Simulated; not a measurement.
## Ir: one change and its effect

System: Ir (2 atoms in the cell).
Method of the first run: DFT r2SCAN, scalar-relativistic, plane waves, PAW, no spin polarisation.

The structure derives from a Materials Project entry. Text and figures count atoms from 1; the logs count them from 0 in places.

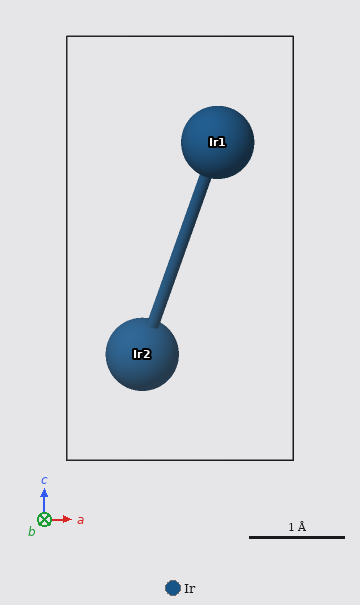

The structure as given in the input (ball-and-stick view of the cell of the calculation, along the b axis; atoms are numbered from 1 in the order of the input). An atom can appear more than once, as a periodic image.

## Input, the first run
```yaml
crystal:
  lattice:
    - [2.7513778946, 0.0, 0.0]
    - [-1.3756889473, 2.3827631521, 0.0]
    - [0.0, 0.0, 4.46229]
  atoms:
    - { symbol: Ir, position: [0.6666666667, 0.3333333333, 0.75] }
    - { symbol: Ir, position: [0.3333333333, 0.6666666667, 0.25] }
basis:
  ecutwfc: 500
kpoints:
  mp_grid: { grid: [18, 18, 12] }
hamiltonian:
  xc: r2scan
scf:
  occupations: { method: gaussian, width: 0.15 }
output:
  forces: true
  stress: true
  eigenvalues: true
```

Launched with:
```bash
dft run input.yaml --threads 1 --pin off --max-ram 2560MiB --backend cpu --events-out ev --progress --plain --runs-dir out
```

Hardware: 1 thread of Arm Neoverse N1, 24 GiB of memory available, shared host.

## Output, shortened to warnings, some set-up lines, iterations and results (the first run)
```
Basis set: ecut = 500 eV, 713 PW (Γ), exchange–correlation on 96×96×144 points (64 copies of the dense FFT grid, shifted against one another)
Symmetry: 24 space group operations
k-points: 259 of 3888
Initial density: superposition of atomic densities (neutral atoms: chi_scale 0, normalization atom), corrected by the library's trained network
[...]
SCF iter   1: F=—  HF=-23897.205020 eV  |F-HF|=—  |Δ(HF+E_count)|=         —  Δρ=1.06e-2  dr2=9.03e-3  dr2_τ=5.21e-2  ethr=1.77e-3  ⟨swp⟩=4.8  Hψ=21092  notcnv=0
SCF iter   2: F=—  HF=-23897.256822 eV  |F-HF|=—  |Δ(HF+E_count)|=   5.18e-2  Δρ=6.41e-3  dr2=3.81e-3  dr2_τ=5.81e-4  ethr=2.66e-5  ⟨swp⟩=2.0  Hψ=9907  notcnv=0
SCF iter   3: F=—  HF=-23897.261558 eV  |F-HF|=—  |Δ(HF+E_count)|=   4.74e-3  Δρ=1.33e-3  dr2=5.08e-4  dr2_τ=7.59e-5  ethr=1.12e-5  ⟨swp⟩=2.0  Hψ=7899  notcnv=0
SCF iter   4: F=—  HF=-23897.261544 eV  |F-HF|=—  |Δ(HF+E_count)|=   1.41e-5  Δρ=3.71e-4  dr2=2.48e-5  dr2_τ=4.11e-6  ethr=1.49e-6  ⟨swp⟩=2.0  Hψ=7739  notcnv=0
SCF iter   5: F=—  HF=-23897.261641 eV  |F-HF|=—  |Δ(HF+E_count)|=   9.67e-5  Δρ=2.27e-4  dr2=1.25e-5  dr2_τ=1.07e-6  ethr=7.31e-8  ⟨swp⟩=2.0  Hψ=7761  notcnv=0
SCF iter   6: F=—  HF=-23897.261666 eV  |F-HF|=—  |Δ(HF+E_count)|=   2.56e-5  Δρ=2.50e-5  dr2=1.42e-7  dr2_τ=7.04e-9  ethr=3.68e-8  ⟨swp⟩=2.0  Hψ=7833  notcnv=0
SCF iter   7: F=-23897.261667 eV  HF=-23897.261667 eV  |F-HF|=1.10e-8  |Δ(HF+E_count)|=   3.28e-7  Δρ=7.00e-6  dr2=1.13e-8  dr2_τ=6.63e-10  ethr=2.94e-10  ⟨swp⟩=5.5  Hψ=22466 …
SCF 1 converged in 7 iterations: F = -23897.261667 eV  dr2 = 1.13e-8
SCF converged after 7 iterations
Free energy (F): -23897.261667 eV
Harris-Foulkes:  -23897.261667 eV  (|F-HF|=1.10e-8)
Internal energy: -23897.236672 eV  (E = F + TS)
E sigma→0 (E₀):  -23897.249169 eV
Entropy (-TS):   -0.024995 eV (-12.497 meV/atom)
Fermi energy:    24.655364 eV
--- Per-component energies (eV) ---
  E_band       = -231.611305
  E_kinetic    = 1244.755808
  E_local      = -2210.300279  (includes V_loc(G=0)·N_el)
  E_nonlocal   = 147.786387
  E_hartree    = 844.798462
  E_xc         = -509.902080
  E_vxc        = -665.717337  (∫ρ·V_xc dr)
  E_paw        = -18499.216186  (= ΣΔE_a)
  E_vpaw       = -479.128436  (= ΣTr[D̂ρ^β])
  E_aug_tail   = -0.000017  (compensation charges beyond the density's cutoff)
  E_vtau       = 41.392039  (kinetic-family band-sum trace: ∫τ·v_τ [+ j·A + Jᵃ·Aᵃ] dr)
  E_ewald      = -4914.524980
  E_core_change = -0.633787  (= ΣΔE_core)
  E_smearing   = -0.024995  (= −TS)
  E_closure    = -0.000000  (closes the sum)
  Σ components = -23897.261667   (vs F -23897.261667, Δ=0.00e0)
--- Forces (eV/Å), atoms counted from 1 ---
  atom   1  Ir    -0.00000000    -0.00000000     0.00000000
  atom   2  Ir     0.00000000     0.00000000     0.00000000
  max |Σ_I F_I| component: 9.25e-18 eV/Å
--- Stress (GPa, compression-positive) ---
       -8.689587       0.000000       0.000000
        0.000000      -8.689587       0.000000
        0.000000       0.000000      -9.036525
  P = ⅓ Tr σ = -8.8052 GPa (-88.052 kbar)
```

The input of the second run differs as follows (lines with − go, lines with + come):
```diff
-  mp_grid: { grid: [18, 18, 12] }
+  mp_grid: { grid: [24, 24, 12] }
```

How does the second run compare with the first run?

The free energy of the second run is 1.3 meV per atom higher, which measures how much it depends on this numerical setting. The number of SCF iterations is the same. The irreducible k-points go from 259 to 427. On the same kind of shared host the second run took about 1.6 times as long.

## Output, shortened to warnings, some set-up lines, iterations and results (the second run)
```
Basis set: ecut = 500 eV, 713 PW (Γ), exchange–correlation on 96×96×144 points (64 copies of the dense FFT grid, shifted against one another)
Symmetry: 24 space group operations
k-points: 427 of 6912
Initial density: superposition of atomic densities (neutral atoms: chi_scale 0, normalization atom), corrected by the library's trained network
[...]
SCF iter   1: F=—  HF=-23897.202506 eV  |F-HF|=—  |Δ(HF+E_count)|=         —  Δρ=1.06e-2  dr2=9.03e-3  dr2_τ=5.21e-2  ethr=1.77e-3  ⟨swp⟩=4.8  Hψ=34742  notcnv=0
SCF iter   2: F=—  HF=-23897.254284 eV  |F-HF|=—  |Δ(HF+E_count)|=   5.18e-2  Δρ=6.43e-3  dr2=3.81e-3  dr2_τ=5.81e-4  ethr=2.65e-5  ⟨swp⟩=2.0  Hψ=16322  notcnv=0
SCF iter   3: F=—  HF=-23897.259038 eV  |F-HF|=—  |Δ(HF+E_count)|=   4.75e-3  Δρ=1.34e-3  dr2=5.19e-4  dr2_τ=7.73e-5  ethr=1.12e-5  ⟨swp⟩=2.0  Hψ=13097  notcnv=0
SCF iter   4: F=—  HF=-23897.259021 eV  |F-HF|=—  |Δ(HF+E_count)|=   1.77e-5  Δρ=3.74e-4  dr2=2.54e-5  dr2_τ=4.17e-6  ethr=1.53e-6  ⟨swp⟩=2.0  Hψ=12740  notcnv=0
SCF iter   5: F=—  HF=-23897.259117 eV  |F-HF|=—  |Δ(HF+E_count)|=   9.65e-5  Δρ=2.28e-4  dr2=1.26e-5  dr2_τ=1.07e-6  ethr=7.46e-8  ⟨swp⟩=2.0  Hψ=12791  notcnv=0
SCF iter   6: F=—  HF=-23897.259143 eV  |F-HF|=—  |Δ(HF+E_count)|=   2.58e-5  Δρ=2.52e-5  dr2=1.44e-7  dr2_τ=7.00e-9  ethr=3.72e-8  ⟨swp⟩=2.0  Hψ=12918  notcnv=0
SCF iter   7: F=-23897.259143 eV  HF=-23897.259143 eV  |F-HF|=1.11e-8  |Δ(HF+E_count)|=   3.33e-7  Δρ=7.00e-6  dr2=1.13e-8  dr2_τ=6.64e-10  ethr=2.94e-10  ⟨swp⟩=5.5  Hψ=37169 …
SCF 1 converged in 7 iterations: F = -23897.259143 eV  dr2 = 1.13e-8
SCF converged after 7 iterations
Free energy (F): -23897.259143 eV
Harris-Foulkes:  -23897.259143 eV  (|F-HF|=1.11e-8)
Internal energy: -23897.233008 eV  (E = F + TS)
E sigma→0 (E₀):  -23897.246075 eV
Entropy (-TS):   -0.026135 eV (-13.068 meV/atom)
Fermi energy:    24.652588 eV
--- Per-component energies (eV) ---
  E_band       = -231.619475
  E_kinetic    = 1244.753089
  E_local      = -2210.279425  (includes V_loc(G=0)·N_el)
  E_nonlocal   = 147.782626
  E_hartree    = 844.785507
  E_xc         = -509.901054
  E_vxc        = -665.715925  (∫ρ·V_xc dr)
  E_paw        = -18499.214967  (= ΣΔE_a)
  E_vpaw       = -479.126296  (= ΣTr[D̂ρ^β])
  E_aug_tail   = -0.000017  (compensation charges beyond the density's cutoff)
  E_vtau       = 41.391877  (kinetic-family band-sum trace: ∫τ·v_τ [+ j·A + Jᵃ·Aᵃ] dr)
  E_ewald      = -4914.524980
  E_core_change = -0.633787  (= ΣΔE_core)
  E_smearing   = -0.026135  (= −TS)
  E_closure    = 0.000000  (closes the sum)
  Σ components = -23897.259143   (vs F -23897.259143, Δ=0.00e0)
--- Forces (eV/Å), atoms counted from 1 ---
  atom   1  Ir    -0.00000000    -0.00000000     0.00000000
  atom   2  Ir    -0.00000000     0.00000000     0.00000000
  max |Σ_I F_I| component: 4.63e-17 eV/Å
--- Stress (GPa, compression-positive) ---
       -8.761883      -0.000000       0.000000
        0.000000      -8.761883       0.000000
        0.000000       0.000000      -8.822059
  P = ⅓ Tr σ = -8.7819 GPa (-87.819 kbar)
```

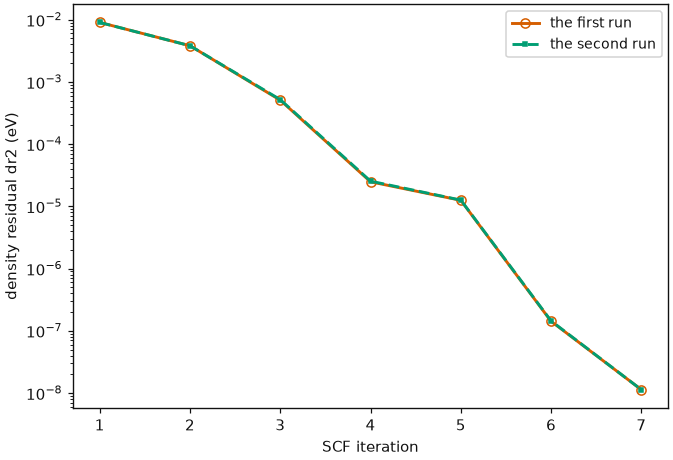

Convergence of the two runs: density residual dr2 against the SCF iteration. The first run takes 7 iterations in all, and the second run takes 7.

## The two runs side by side

```csv
quantity,the first run,the second run
outcome,converged,converged
free energy per atom (eV),−11948.6308,−11948.6296
"energy per atom, smearing taken to zero (eV)",−11948.6246,−11948.6230
gap on the mesh (eV),0.00,0.00
pressure (GPa),−8.81,−8.78
largest force (eV/Å),0.000,0.000
SCF iterations,7,7
irreducible k-points,259,427
plane waves at Γ,713,713
wall time (shared host),30 s,49 s
```

For both runs: Spin–orbit coupling is left out, which matters for Ir. The cell is under a tension of 8.8 GPa at this level, so it is not at its volume of zero pressure.
